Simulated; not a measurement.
# LiScS2: the cost of one run

Method: DFT PBE, scalar-relativistic, plane waves, PAW.

### 1 The starting structure

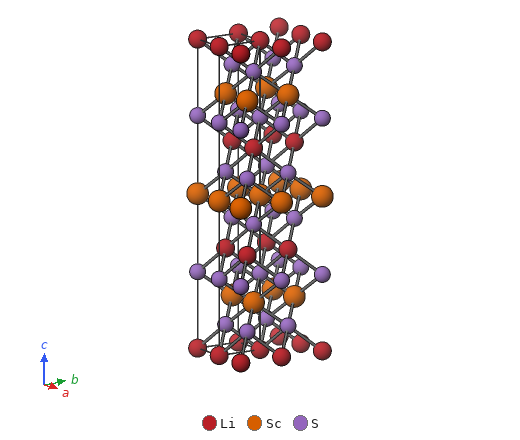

The starting structure, seen slightly off an axis (lithium red, scandium orange, sulfur purple). 2×2×1 cells are drawn. Atoms on the faces are drawn again on the opposite ones. The cell drawn here is the conventional one.

Structure file:

```xyz
4
Lattice="1.8454 1.0655 6.0489 -1.8454 1.0655 6.0489 0.0000 -2.1309 6.0489" Properties=species:S:1:pos:R:3 pbc="T T T"
Li    0.0000    0.0000    0.0000
Sc    0.0000    0.0000    9.0733
S     0.0000    0.0000   13.6604
S     0.0000    0.0000    4.4863
```

The structure comes from the Materials Project (structure only).

### 2 A change within the space group

The change: strain xx, yy, zz, yz, xz, xy = +3.3, +3.3, +1.8, +0.0, +0.0, +0.0 %; atoms moved by 0.25 Å root mean square, at most 0.35 Å.

input.yaml

```yaml
crystal:
  lattice:
    - [1.9057145592, 1.1002648137, 6.1557091232]
    - [-1.9057145592, 1.1002648137, 6.1557091232]
    - [0.0, -2.2005296275, 6.1557091232]
  atoms:
    - { symbol: Li, position: [0.0, 0.0, 0.0] }
    - { symbol: Sc, position: [0.5, 0.5, 0.5] }
    - { symbol: S, position: [0.7722600338, 0.7722600338, 0.7722600338] }
    - { symbol: S, position: [0.2277399662, 0.2277399662, 0.2277399662] }
basis:
  ecutwfc: 420
kpoints:
  mp_grid: { grid: [9, 9, 9] }
hamiltonian:
  xc: pbe
scf:
  occupations: { method: gaussian, width: 0.02 }
output:
  forces: true
  stress: true
  eigenvalues: true
  populations: true
```

Command:

```
$ dft run input.yaml --threads 1 --pin off --max-ram 1331MiB --backend cpu --events-out ev --progress --plain --runs-dir out
```

What time and memory should one allow on 1 thread of an Arm CPU, shared host?

About 8.6 s, with a peak of 0.39 GiB.
